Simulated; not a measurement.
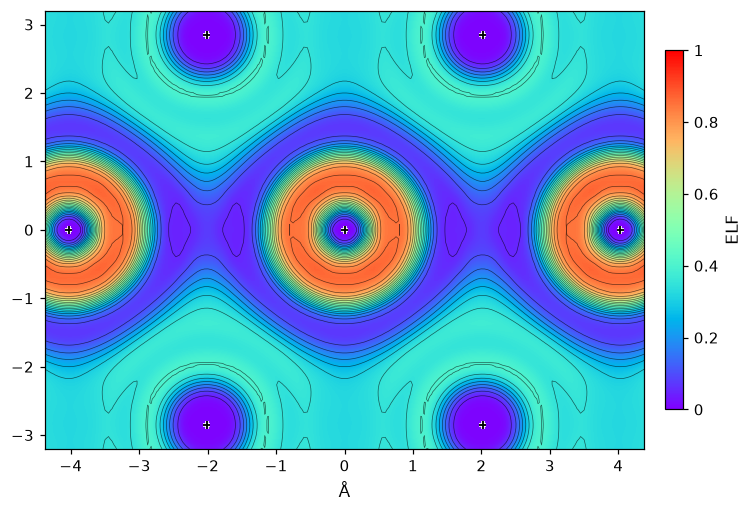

The ELF on a plane through atoms (crosses mark nuclei in the plane).

These are results of an electronic-structure code, DFT LDA, scalar-relativistic, plane waves, PAW, not measurements.

Candidates:
A. SrTl, a = 4.03 Å, b = 4.03 Å, c = 4.03 Å, α = 90.00°, β = 90.00°, γ = 90.00°. Space group Pm-3m; computed without spin polarisation.
B. AlAs, a = 5.63 Å, b = 5.63 Å, c = 5.63 Å, α = 90.00°, β = 90.00°, γ = 90.00°. Space group F-43m.
C. LiMg, a = 3.02 Å, b = 3.02 Å, c = 5.10 Å, α = 90.00°, β = 90.00°, γ = 120.00°. Space group P-6m2; a structure from a database of computed crystals, not necessarily the ambient phase; changed on purpose from its base cell (strain -0.030 along x and y, +0.015 along z, atoms carried along); computed without spin polarisation.

Which candidate gave the map?

Candidate A: SrTl on the (011) plane of the conventional cell, which holds Sr and Tl. Sr–Tl (3.49 Å): the ELF is about 0.20 at the midpoint and 0.10 at its lowest between the atoms; no shared electron pair shows on this line.

Wall times with 2 atoms in the input: LDA cell relaxation, 14 s on one thread of Arm Neoverse N1; LDA single point (2 runs), 11 to 18 s each on one thread (processor not recorded). The times give a sense of scale, and aren't a controlled comparison. Some hosts were shared with other jobs. The program was a development build.
